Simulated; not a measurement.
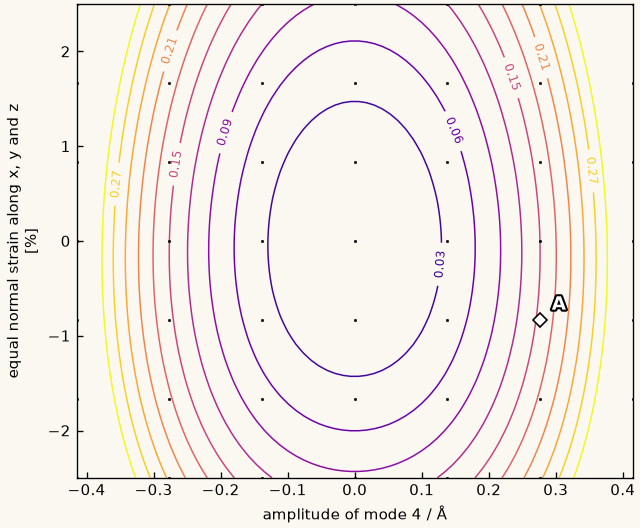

MgSe (Fm-3m, No. 225; 4 atoms in the cell). The energy is mapped over a normal mode and a strain (zone-centre modes of the 4-atom cell of this scan, which folds in the wave vector (0, 1/2, 1/2) of the primitive cell) (x, y and z along the cube axes). Coordinates scanned: (1) amplitude of mode 4 (78 cm⁻¹), largest displacement in the unstrained cell; (2) equal normal strain along x, y and z. Nothing is relaxed (the pattern is fixed in fractional coordinates). The scan uses a 7 × 7 grid; 28 points were computed and 21 follow by symmetry. Points are written as (first, second). Energies: eV per cell, counted from the lowest grid point. Level of theory: DFT PBE, scalar-relativistic, plane waves, PAW. Settings: cutoff 520 eV, k-mesh 8×8×6 in the order of the run's cell vectors, gaussian smearing 0.05 eV, no spin polarisation.

In the figure: contour lines labelled in eV (none above 0.3), dots at the grid points, the point A. Between grid points the surface is interpolated.

Which way does the force act at A, and how strong is it?

Answer. A, at (0.277 Å, −0.83 %), is not a stationary point. The computed force is 1.2 eV for each Å towards smaller values of the first coordinate and 0.02 eV for each 1 % towards larger values of the second coordinate.

Cost: the run behind this (4 atoms in its input) took 12 min of wall time on one thread of Arm Neoverse N1. The command was `dft run input.yaml --threads 1 --pin off --max-ram 2048MiB --backend cpu --events-out ev --progress --plain --runs-dir out`. The host was shared, so the time is rough. The program was a development build.
